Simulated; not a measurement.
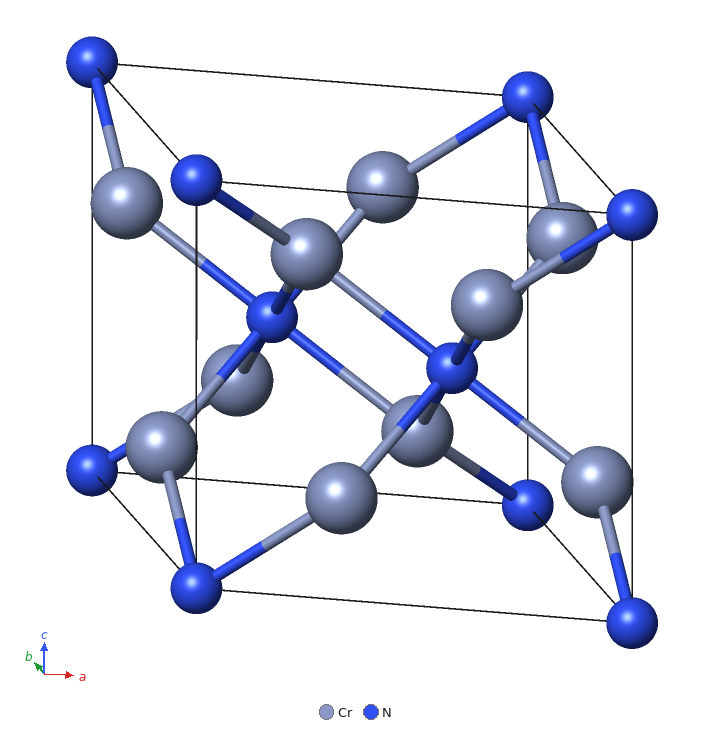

Shown here is a ball-and-stick view of the crystal, taken slightly off an axis. The wireframe shows the conventional unit cell.

Lattice: a = 4.811 Å, b = 4.811 Å, c = 4.477 Å, α = 90.00°, β = 90.00°, γ = 120.00°.

**What composition does the cell have?**

Cr2N. The cell holds 6 Cr, 3 N, counting shared atoms by their share.

**Give the space group.**

P-31m (No. 162), with Cr on 6k, N on 2d and N on 1a.

**What is N bonded to?**

Six Cr in an octahedral arrangement at about 2.0 Å.

Its origin is a measured structure from the Crystallography Open Database. Earlier steps of the study may have refined or changed the cell and positions. A calculation with the program used it as input.

At this level of theory the cell isn't at rest (stretched, at -10 GPa), so its distances can differ from those at equilibrium, the more so the softer the solid.

The PBE single point behind this (9 atoms in its input) took 47 s (wall time) on one thread of Intel Xeon Platinum 8259CL (Skylake/Cascade Lake), with a peak memory of 0.57 GiB. The host was shared, and the program was a development build.
